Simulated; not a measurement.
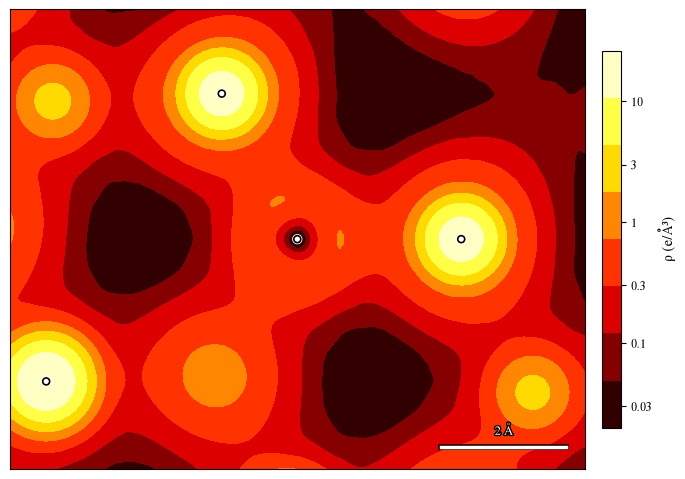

A point defect in CdTe, in a 54-site supercell (relaxed): valence pseudo-density, on a plane through the defect site (centre) and two of its neighbours; periodic copies of the defect may show near the edges. Circles mark nuclei.

Host space group F-43m; k mesh 1×1×1 (Γ alone, too coarse to place levels well against the band edges), Gaussian smearing of 0.05 eV; spin-polarised. The defect started at one place with small seeded moments; other sites and spin states weren't tried.

The calculation used DFT PBE, scalar-relativistic, plane waves, PAW.

Question: Which defect is it: P on a cadmium site, a cadmium vacancy or a tellurium vacancy?

Answer: P on a cadmium site: the site holds an atom whose density differs from that of its host twins. Counted by group (filled d shells left out), the cell holds 3 valence electrons more than the perfect one, and a moment of 1.0 μB.

Run times: 3.5 min (neutral defect) and 26 s (perfect supercell), on 8 threads of Arm Neoverse N1, with other jobs on the host.
